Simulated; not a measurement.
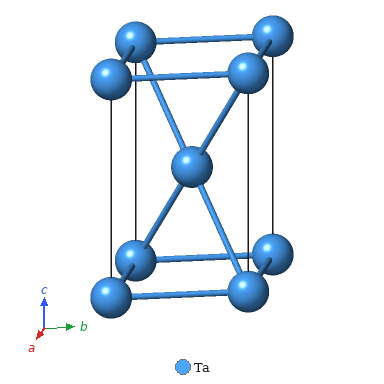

System: Ta, space group Im-3m (No. 229). The picture shows the cell.

The given structure:
```yaml
crystal:
  lattice:
    - [-1.65939, 1.65939, 1.65939]
    - [1.65939, -1.65939, 1.65939]
    - [3.31879, 3.31879, 0.00000]
  atoms:
    - { symbol: Ta, position: [0.00000, 0.00000, 0.00000] }
    - { symbol: Ta, position: [0.50000, 0.50000, 0.50000] }
```

Displacement pattern for amplitude 1 (x, y, z for each atom, in the order of the cell):
| atom | x | y | z |
| --- | --- | --- | --- |
| Ta1 | 0.71 | −0.71 | 0.00 |
| Ta2 | −0.71 | 0.71 | 0.00 |

Method: a normal mode of the cell frozen into a crystal at growing amplitude, by plane-wave density functional theory with PAW datasets, free energies less that of the undisturbed cell; scalar-relativistic. Level: PBE, no spin polarisation.

- wave cutoff: 420 eV
- k mesh: 22×22×14
- occupations: Gaussian
- smearing width: 0.15 eV
- k shift: (0, 0, 0) (mesh steps)
- start: relaxed

The points at mode amplitude −0.15, −0.05, 0.1 and 0.2 follow from computed ones by symmetry.

What does the calculation give for the energy change and force along the mode against mode amplitude? The mode amplitude takes the values −0.200, −0.150, −0.100, −0.050, 0.000, 0.025, 0.050, 0.075, 0.100, 0.125, 0.150, 0.175, 0.200 Å.

The energy rises on both sides of the starting structure, which is therefore the lowest of these points. The energy change is 193.6 meV/cell at mode amplitude −0.200 Å and 193.6 meV/cell at 0.200 Å; the lowest computed point is at mode amplitude 0.000 Å (0.0 meV/cell). The force along the mode falls from 1.81 eV/Å at mode amplitude −0.200 Å to −1.81 eV/Å at 0.200 Å, and changes sign near 0.000 Å. The harmonic force constant k (E = k x²/2 near the start) is 10.5 eV/Å².

| mode amplitude, largest move (Å) | energy change (meV/cell) | force along the mode (eV/Å) |
| --- | --- | --- |
| −0.200 | 193.6 | 1.81 |
| −0.150 | 112.3 | 1.43 |
| −0.100 | 51.3 | 1.00 |
| −0.050 | 13.0 | 0.52 |
| 0.000 | 0.0 | 0.00 |
| 0.025 | 3.3 | −0.26 |
| 0.050 | 13.0 | −0.52 |
| 0.075 | 29.1 | −0.77 |
| 0.100 | 51.3 | −1.00 |
| 0.125 | 79.1 | −1.22 |
| 0.150 | 112.3 | −1.43 |
| 0.175 | 150.6 | −1.63 |
| 0.200 | 193.6 | −1.81 |

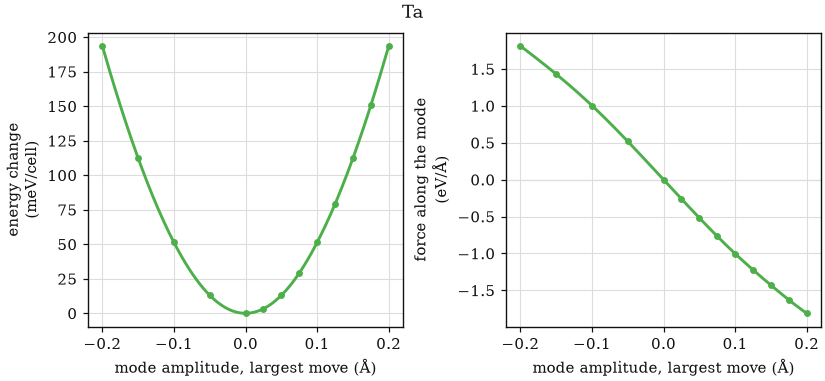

Timing: 9 of the runs behind this (PBE single point; inputs of 2 atoms) needed 33 to 52 s of wall time each (median 38 s), on 2 threads of Intel Xeon at 2.5 GHz (Skylake/Cascade Lake). Launch command: `dft run input.yaml --threads 2 --pin off --max-ram 5120MiB --backend cpu --events-out ev --progress --plain --runs-dir out`. The hosts were shared with other jobs. The program was a development build.
